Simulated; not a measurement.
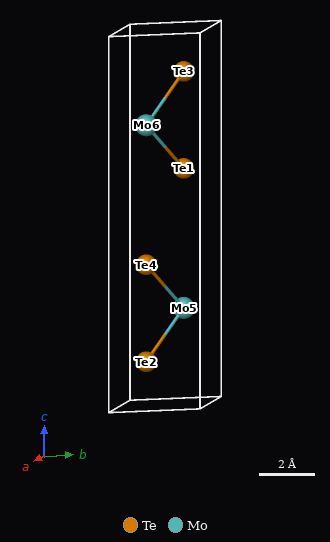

**Figure 1.** The structure (ball-and-stick view of the cell of the calculation, seen slightly off an axis; atoms are numbered from 1 in the order of the input). Near neighbours in the crystal (not all of them lie inside the picture): Te has 3 Mo at 2.72 Å; Mo has 6 Te at 2.72 Å.

## MoTe2: single-point calculation

MoTe2 (6 atoms in the cell), computed with DFT, PBE, dispersion d3bj, plane waves, PAW, no spin polarisation.

The structure derives from an entry of the Crystallography Open Database. Some settings of this run were made unusual or wrong on purpose. Figures and captions count atoms from 1; the log counts them from 0 in places.

**Input**
```yaml
crystal:
  lattice:
    - [3.5182, 0.0, 0.0]
    - [-1.7591, 3.0468505756, 0.0]
    - [0.0, 0.0, 13.9736]
  atoms:
    - { symbol: Te, position: [0.3333333333, 0.6666666667, 0.621] }
    - { symbol: Te, position: [0.6666666667, 0.3333333333, 0.121] }
    - { symbol: Te, position: [0.3333333333, 0.6666666667, 0.879] }
    - { symbol: Te, position: [0.6666666667, 0.3333333333, 0.379] }
    - { symbol: Mo, position: [0.3333333333, 0.6666666667, 0.25] }
    - { symbol: Mo, position: [0.6666666667, 0.3333333333, 0.75] }
basis:
  ecutwfc: 420
kpoints:
  mp_grid: { grid: [12, 11, 3] }
hamiltonian:
  xc: pbe
  dispersion: d3bj
scf:
  occupations: { method: gaussian, width: 0.02 }
  max_iter: 50
output:
  forces: true
  eigenvalues: true
  stress: true
```

Run as:
```bash
dft run input.yaml --threads 2 --pin off --max-ram 5120MiB --backend cpu --events-out ev --progress --plain --runs-dir out
```

**Log**
```
Warning: crystal.symmetry: narrowed to the stabiliser of the k-point mesh — unitary ops 24 → 4; excluded 20 operations that carry a point of the 12×11×3 mesh (shift [0, 0, 0]) off the mesh (the run samples exactly the mesh kpoints.mp_grid names, as under crystal.symmetry.detect: false, and its converged state has the mesh's symmetry, not the crystal's; ε∞, the Born charges and the force constants of a linear response (`dielectric:` by the response, `phonons.method: dfpt`) are averaged over those of the crystal's operations that the state keeps within a tolerance, where `mesh_tensors`, `unaveraged_element` or `gamma_mean_max_change_ev_ang2` stands beside them; a row that `dielectric.field_direction` solves alone is averaged likewise, with nothing beside; a Γ-centred mesh of equal divisions is mapped onto itself by every operation and keeps the whole group, as does a half-shifted one under kpoints.further_shifts: images)
Engine: dft, aarch64-unknown-linux-gnu
Pseudopotentials: kind: paw
Pseudopotential: Te, paw, valence charge 16, recommended cutoff 420 eV (normal), Te.paw
Pseudopotential: Mo, paw, valence charge 14, recommended cutoff 420 eV (normal), Mo.paw
Functional definition: PBE
  parameter kappa = 0.804
  parameter beta = 0.06672455060314922
  exchange = pbe_x(kappa = kappa, mu = beta*pi^2/3)
  correlation = pbe_c(beta = beta)
Crystal: 6 atoms, lattice volume = 149.789 Å³
Basis set: ecut = 420 eV, 2909 PW (Γ), exchange–correlation on 48×48×192 points (8 copies of the dense FFT grid, shifted against one another)
Bands: 56, of which v1, the nominal top of the filled ones, is band 46 counted from 1 (45 counted from 0)
Symmetry: 4 space group operations
k-points: 134 of 396
Non-local potential: Te, projectors of the file, l = 0: 2, l = 1: 2, l = 2: 2, l = 3: 2
Non-local potential: Mo, projectors of the file, l = 0: 3, l = 1: 2, l = 2: 2, l = 3: 1
PAW form: soft (Blöchl's): semilocal exchange-correlation on the pseudo side does not see the compensation charge
PAW one-centre angular grid: Te, 590 points (default); XC on 64 Gauss nodes
PAW one-centre angular grid: Mo, 590 points (default); XC on 64 Gauss nodes
Initial density: superposition of atomic densities (neutral atoms: chi_scale 0, normalization atom), corrected by the library's trained network
Initial wavefunctions: pseudopotential atomic-orbital guess
Functional: x = pbe(κ = 0.804, μ = 0.2195149727645171), c = pbe(β = 0.06672455060314922)
SCF iter   1: F=—  HF=-37836.602906 eV  |F-HF|=—  |Δ(HF+E_count)|=         —  Δρ=4.19e-3  dr2=8.77e-3  ethr=1.77e-3  ⟨swp⟩=7.6  Hψ=29232  notcnv=0  defer=8
preconditioner: auto → Resta (q_TF=auto, 2.515 Å⁻¹)  ε∞=6.9  [insulator: Δε(μ)=0.746 eV  Ē_g=7.480 eV  σ=0.020 eV  W_gap=1.00  n_scr=52 (ndim 8)  ℏωp=18.2 eV  f_vac=0.021  D(μ)=0.00/eV (n_scr^D=0)  ε∞_Penn≈6.9]
SCF iter   2: F=—  HF=-37836.611118 eV  |F-HF|=—  |Δ(HF+E_count)|=   8.21e-3  Δρ=2.47e-3  dr2=3.04e-3  ethr=9.53e-6  ⟨swp⟩=2.0  Hψ=12090  notcnv=0  defer=375
SCF iter   3: F=—  HF=-37836.615234 eV  |F-HF|=—  |Δ(HF+E_count)|=   4.12e-3  Δρ=1.01e-3  dr2=2.78e-3  ethr=3.31e-6  ⟨swp⟩=2.0  Hψ=10176  notcnv=0  defer=241
automatic band count: iteration 3 solves 55 bands in place of 56: the levels show a gap, and the empty bands left out lie too high to hold charge; the band table lists the bands solved (type scf.n_extra_bands for more)
SCF iter   4: F=—  HF=-37836.615390 eV  |F-HF|=—  |Δ(HF+E_count)|=   1.56e-4  Δρ=1.25e-4  dr2=1.94e-5  ethr=3.02e-6  ⟨swp⟩=2.0  Hψ=8474  notcnv=0  defer=241
SCF iter   5: F=—  HF=-37836.615473 eV  |F-HF|=—  |Δ(HF+E_count)|=   8.30e-5  Δρ=5.28e-5  dr2=4.60e-6  ethr=2.11e-8  ⟨swp⟩=2.3  Hψ=11238  notcnv=0  defer=241
SCF iter   6: F=—  HF=-37836.615483 eV  |F-HF|=—  |Δ(HF+E_count)|=   1.01e-5  Δρ=1.31e-5  dr2=3.25e-7  ethr=5.00e-9  ⟨swp⟩=2.0  Hψ=9533  notcnv=0  defer=241
SCF iter   7: F=-37836.615483 eV  HF=-37836.615483 eV  |F-HF|=1.69e-8  |Δ(HF+E_count)|=   3.74e-7  Δρ=4.28e-6  dr2=3.54e-8  ethr=1.09e-10  ⟨swp⟩=10.4  Hψ=28974  notcnv=0
SCF 1 converged in 7 iterations: F = -37836.615483 eV  dr2 = 3.54e-8
  greatest PAW one-centre occupation: 0.998 electrons in one spin orbital (limit 2), on the Mo atom at site 5 (counted from 0), in its partial waves of l = 0
SCF converged after 7 iterations
Free energy (F): -37836.615483 eV
Harris-Foulkes:  -37836.615483 eV  (|F-HF|=1.69e-8)
Internal energy: -37836.615483 eV  (E = F + TS)
E sigma→0 (E₀):  -37836.615483 eV
Fermi energy:    12.847369 eV
--- Per-component energies (eV) ---
  E_band       = -1144.070131
  E_kinetic    = 1609.776815
  E_local      = -7394.311736  (includes V_loc(G=0)·N_el)
  E_nonlocal   = -952.599399
  E_hartree    = 4140.454156
  E_xc         = -866.128587
  E_vxc        = -877.431540  (∫ρ·V_xc dr)
  E_paw        = -25053.964081  (= ΣΔE_a)
  E_vpaw       = -1810.417261  (= ΣTr[D̂ρ^β])
  E_aug_tail   = -0.000600  (compensation charges beyond the density's cutoff)
  E_ewald      = -9316.621616
  E_disp       = -3.220435  (pairwise vdW)
  E_smearing   = -0.000000  (= −TS)
  E_closure    = 0.000000  (closes the sum)
  Σ components = -37836.615483   (vs F -37836.615483, Δ=0.00e0)
--- Forces (eV/Å), atoms counted from 1 ---
  atom   1  Te    -0.00000278    -0.00000120    -0.16684305
  atom   2  Te     0.00000278     0.00000120    -0.16684305
  atom   3  Te    -0.00000278    -0.00000120     0.16684305
  atom   4  Te     0.00000278     0.00000120     0.16684305
  atom   5  Mo    -0.00000915    -0.00000553     0.00000000
  atom   6  Mo     0.00000915     0.00000553     0.00000000
  max |Σ_I F_I| component: 1.69e-21 eV/Å
--- Stress (GPa, compression-positive) ---
       -0.754464       0.000150       0.000000
        0.000150      -0.754810       0.000000
        0.000000       0.000000      -0.084818
  P = ⅓ Tr σ = -0.5314 GPa (-5.314 kbar)
--- Band table (eV; the first three rows and the last of 134) ---
  k-point 0: bands = ["-48.3362", "-48.3362", "-24.2336", "-24.2336", "-24.2333", "-24.2333", "-24.2221", "-24.2221", "-24.2218", "-24.2218", "-24.1682", "-24.1682", "-24.1667", "-24.1667", "-24.1573", "-24.1573", "-24.1559", "-24.1559", "-24.1469", "-24.1454", "-24.1378", "-24.1364", "-22.5000", "-22.4999", "-22.3527", "-22.3527", "-22.3527", "-22.3527", "-0.5627", "-0.2393", "0.2913", "0.7976", "6.5872", "7.8886", "9.3690", "10.6479", "10.6479", "10.6636", "10.6636", "11.4269", "11.4283", "11.4283", "11.4637", "11.4637", "12.1534", "12.4779", "15.3792", "15.3792", "15.5120", "15.5120", "15.6034", "15.6034", "15.8585", "15.8585", "18.1888"]
  k-point 1: bands = ["-48.3362", "-48.3362", "-24.2335", "-24.2335", "-24.2334", "-24.2334", "-24.2220", "-24.2220", "-24.2219", "-24.2219", "-24.1678", "-24.1678", "-24.1671", "-24.1671", "-24.1570", "-24.1570", "-24.1563", "-24.1563", "-24.1466", "-24.1459", "-24.1374", "-24.1367", "-22.5000", "-22.5000", "-22.3527", "-22.3527", "-22.3527", "-22.3527", "-0.5058", "-0.3563", "0.4516", "0.6924", "6.8203", "7.4143", "9.9713", "10.6517", "10.6517", "10.6595", "10.6595", "10.9054", "11.4372", "11.4372", "11.4549", "11.4549", "12.3187", "12.4446", "15.3954", "15.3954", "15.4480", "15.4480", "15.6976", "15.6976", "15.8113", "15.8113", "18.3824"]
  k-point 2: bands = ["-48.3354", "-48.3354", "-24.2328", "-24.2324", "-24.2317", "-24.2314", "-24.2234", "-24.2231", "-24.2204", "-24.2202", "-24.1689", "-24.1685", "-24.1673", "-24.1672", "-24.1596", "-24.1582", "-24.1575", "-24.1561", "-24.1460", "-24.1448", "-24.1369", "-24.1355", "-22.4944", "-22.4943", "-22.3640", "-22.3640", "-22.3548", "-22.3548", "-0.4457", "-0.1241", "0.3779", "0.8732", "6.7171", "8.0116", "9.3083", "10.3847", "10.4133", "10.7397", "10.7630", "11.0047", "11.2705", "11.3147", "11.4336", "11.4586", "12.3560", "12.3568", "14.9763", "15.0683", "15.0949", "15.2120", "15.3298", "15.4344", "15.6332", "15.6477", "18.6879"]
  k-point 133: bands = ["-48.3269", "-48.3269", "-24.2438", "-24.2435", "-24.2221", "-24.2219", "-24.2106", "-24.2105", "-24.2016", "-24.2015", "-24.1790", "-24.1785", "-24.1768", "-24.1760", "-24.1705", "-24.1702", "-24.1592", "-24.1582", "-24.1383", "-24.1382", "-24.1252", "-24.1248", "-22.4919", "-22.4919", "-22.4306", "-22.4306", "-22.3804", "-22.3803", "1.5875", "1.6537", "1.9000", "1.9677", "6.7627", "6.9060", "7.5867", "7.6248", "8.7759", "9.1187", "9.9437", "9.9744", "10.5257", "10.6247", "11.3316", "11.3890", "11.9593", "12.0875", "13.7751", "13.7879", "14.0241", "14.1953", "15.3212", "15.6254", "15.8742", "15.9857", "16.4845"]
```

**What the run reported**

```json
{"quantity": "outcome", "value": "converged"}
{"quantity": "space group (tolerance 0.01 Å)", "value": "P6₃/mmc (194)"}
{"quantity": "electrons treated", "value": "92"}
{"quantity": "free energy", "value": "−37836.6155 eV"}
{"quantity": "Fermi energy", "value": "12.847 eV"}
{"quantity": "gap on the k-point mesh", "value": "0.74 eV"}
{"quantity": "pressure", "value": "−0.53 GPa"}
{"quantity": "largest force (length of the vector)", "value": "0.167 eV/Å"}
{"quantity": "hardware", "value": "2 threads of Arm Neoverse V1, 24 GiB of memory available, shared host"}
{"quantity": "wall time", "value": "27 s (CPU time 54 s)"}
{"quantity": "peak memory", "value": "0.92 GiB"}
```

**Remarks**

A setting was made wrong on purpose: a mesh that breaks the symmetry (`kpoints.mp_grid.grid`). It hardly changed the energy here: the run converged to that of the sound run within 1 meV per atom. Warnings of the run: the k-point mesh lowers the symmetry that the run can use.
